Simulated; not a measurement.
# Energy of TiO along an even scaling of the cell

System: TiO (P-62m, 6 atoms in the cell).
Method: Kohn-Sham DFT of a periodic cell, PBE, built-in PAW, no spin polarisation.

The 6 runs differ only in the geometry, by an even scaling of the cell at fixed fractional positions. The structure derives from a Materials Project entry.

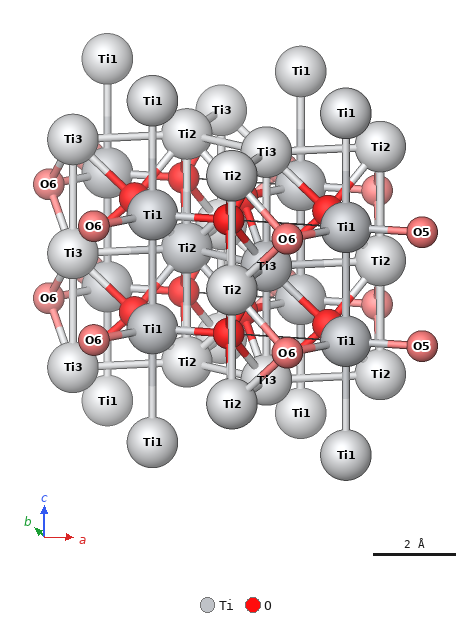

Figure 1. The structure of run 4 (ball-and-stick view of the cell of the calculation, seen slightly off an axis; neighbours outside the cell are drawn fainter; atoms are numbered from 1 in the order of the input).

**Input of run 4**
```yaml
crystal:
  lattice:
    - [4.989087772, 0.0, 0.0]
    - [-2.494543886, 4.3206767523, 0.0]
    - [0.0, 0.0, 2.87331344]
  atoms:
    - { symbol: Ti, position: [0.0, 0.0, 0.0] }
    - { symbol: Ti, position: [0.3333333333, 0.6666666667, 0.5] }
    - { symbol: Ti, position: [0.6666666667, 0.3333333333, 0.5] }
    - { symbol: O, position: [0.0, 0.39444076, 0.0] }
    - { symbol: O, position: [0.39444076, 0.0, 0.0] }
    - { symbol: O, position: [0.60555924, 0.60555924, 0.0] }
hamiltonian:
  xc: pbe
  pseudopotentials: { kind: paw }
kpoints:
  mp_grid: { grid: [6, 6, 9] }
scf:
  occupations: { method: fermi_dirac, width: 0.05 }
output:
  forces: true
  stress: true
  eigenvalues: true
```

Command:
```bash
dft run input.yaml --threads 2 --pin off --max-ram 5120MiB --backend cpu --events-out ev --progress --plain --runs-dir out
```

Run 3 differs from it as follows:
```diff
-    - [4.989087772, 0.0, 0.0]
-    - [-2.494543886, 4.3206767523, 0.0]
-    - [0.0, 0.0, 2.87331344]
+    - [4.9556029525, 0.0, 0.0]
+    - [-2.4778014763, 4.291678048, 0.0]
+    - [0.0, 0.0, 2.8540288761]
```

**Results, with one run withheld**

| run | volume per atom (Å³) | free energy per atom, from the lowest run given (meV) | pressure (GPa) |
| --- | --- | --- | --- |
| 1 | 9.704 | 39.50 | 18.78 |
| 2 | 9.910 | 19.21 | 12.78 |
| 3 | 10.117 | ? | ? |
| 4 | 10.323 | 0.00 | 2.52 |
| 5 | 10.736 | 4.55 | −5.77 |
| 6 | 10.942 | 14.30 | −9.31 |

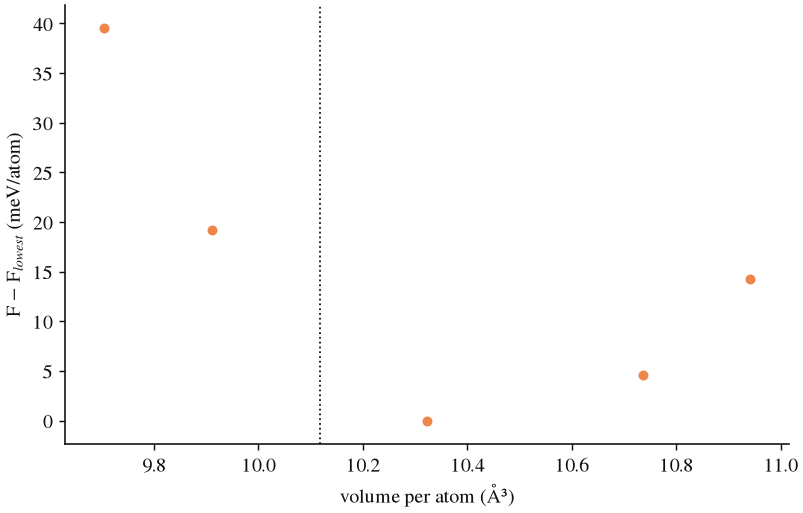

Figure 2. Free energy per atom of the runs given; the dotted line marks run 3.

Fit the runs given and predict run 3.

A cubic polynomial in V^(−2/3) (the Birch–Murnaghan form), fitted to the 5 runs given, misses them by at most 0.02 meV per atom. With x = V^(−2/3) − 0.21117 Å⁻², it reads F = 0.28197 + 1329.7 x + 3.6859e+05 x² + 4.1137e+05 x³ (meV per atom). At run 3 it gives 6.27 meV per atom, and the run itself gives 6.30. The slope of the fit gives a pressure −dF/dV of 7.36 GPa there, and the run prints 7.38 GPa. The fit has its minimum at 10.439 Å³ per atom, where V d²F/dV² gives 219 GPa. Cell shape and fractional positions are held, so this is the stiffness under even scaling; the relaxed bulk modulus wasn't computed.

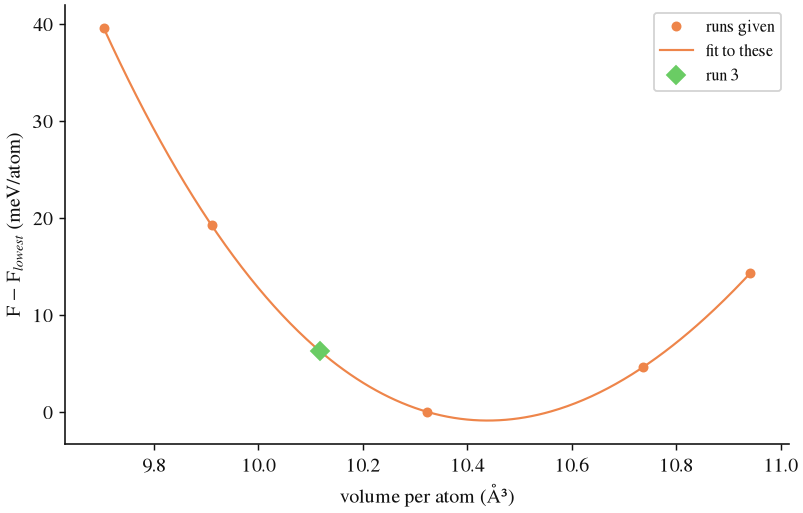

Figure 3. The fit and the withheld run.

**Output, shortened to warnings, some set-up lines, iterations and results (run 3)**
```
Basis set: ecut = 420 eV, 1215 PW (Γ), exchange–correlation on 72×72×40 points (8 copies of the dense FFT grid, shifted against one another)
Symmetry: 12 space group operations
k-points: 35 of 324 (time reversal used)
Initial density: superposition of atomic densities (neutral atoms: chi_scale 0, normalization atom), corrected by the library's trained network
[...]
SCF iter   1: F=—  HF=-9209.216148 eV  |F-HF|=—  |Δ(HF+E_count)|=         —  Δρ=9.32e-3  dr2=4.67e-2  ethr=1.77e-3  ⟨swp⟩=4.5  Hψ=4471  notcnv=0
SCF iter   2: F=—  HF=-9209.215263 eV  |F-HF|=—  |Δ(HF+E_count)|=   8.85e-4  Δρ=4.83e-3  dr2=1.24e-2  ethr=8.64e-5  ⟨swp⟩=2.1  Hψ=1624  notcnv=0
SCF iter   3: F=—  HF=-9209.216043 eV  |F-HF|=—  |Δ(HF+E_count)|=   7.80e-4  Δρ=1.40e-3  dr2=1.28e-3  ethr=2.30e-5  ⟨swp⟩=1.5  Hψ=1187  notcnv=0
SCF iter   4: F=—  HF=-9209.215988 eV  |F-HF|=—  |Δ(HF+E_count)|=   5.55e-5  Δρ=3.23e-4  dr2=5.78e-5  ethr=2.37e-6  ⟨swp⟩=2.4  Hψ=1693  notcnv=0
SCF iter   5: F=—  HF=-9209.215892 eV  |F-HF|=—  |Δ(HF+E_count)|=   9.53e-5  Δρ=7.74e-5  dr2=3.16e-6  ethr=1.07e-7  ⟨swp⟩=2.1  Hψ=1577  notcnv=0
SCF iter   6: F=—  HF=-9209.215893 eV  |F-HF|=—  |Δ(HF+E_count)|=   5.69e-7  Δρ=2.25e-5  dr2=3.25e-7  ethr=5.84e-9  ⟨swp⟩=2.9  Hψ=2048  notcnv=0
SCF iter   7: F=-9209.215893 eV  HF=-9209.215893 eV  |F-HF|=2.92e-8  |Δ(HF+E_count)|=   9.69e-9  Δρ=7.51e-6  dr2=5.05e-8  ethr=1.85e-10  ⟨swp⟩=5.4  Hψ=4251  notcnv=0
SCF 1 converged in 7 iterations: F = -9209.215893 eV  dr2 = 5.05e-8
SCF converged after 7 iterations
Free energy (F): -9209.215893 eV
Harris-Foulkes:  -9209.215893 eV  (|F-HF|=2.92e-8)
Internal energy: -9209.210896 eV  (E = F + TS)
E sigma→0 (E₀):  -9209.213394 eV
Entropy (-TS):   -0.004998 eV (-0.833 meV/atom)
Fermi energy:    16.428017 eV
--- Per-component energies (eV) ---
  E_band       = -346.760584
  E_kinetic    = 1356.817957
  E_local      = -2963.856140  (includes V_loc(G=0)·N_el)
  E_nonlocal   = 166.247892
  E_hartree    = 1184.834919
  E_xc         = -518.947648
  E_vxc        = -655.695187  (∫ρ·V_xc dr)
  E_paw        = -3617.629856  (= ΣΔE_a)
  E_vpaw       = -619.952709  (= ΣTr[D̂ρ^β])
  E_aug_tail   = 0.007775  (compensation charges beyond the density's cutoff)
  E_ewald      = -4816.685794
  E_smearing   = -0.004998  (= −TS)
  E_closure    = 0.000000  (closes the sum)
  Σ components = -9209.215893   (vs F -9209.215893, Δ=0.00e0)
--- Forces (eV/Å), atoms counted from 1 ---
  atom   1  Ti    -0.00000000     0.00000000     0.00000000
  atom   2  Ti     0.00000000    -0.00000000     0.00000000
  atom   3  Ti    -0.00000000     0.00000000     0.00000000
  atom   4  O     -0.02289506     0.03965541     0.00000000
  atom   5  O      0.04579012     0.00000000     0.00000000
  atom   6  O     -0.02289506    -0.03965541     0.00000000
  max |Σ_I F_I| component: 6.59e-17 eV/Å
--- Stress (GPa, compression-positive) ---
        7.805344       0.000000       0.000000
        0.000000       7.805344       0.000000
        0.000000       0.000000       6.531620
  P = ⅓ Tr σ = 7.3808 GPa (73.808 kbar)
```

Timing: 6 timed runs behind this (PBE single point; inputs of 6 atoms) took 3.2 to 5.2 s of wall time each (median 3.4 s), on 2 threads of Intel Xeon at 2.7 GHz. The hosts were shared, and the program was a development build.
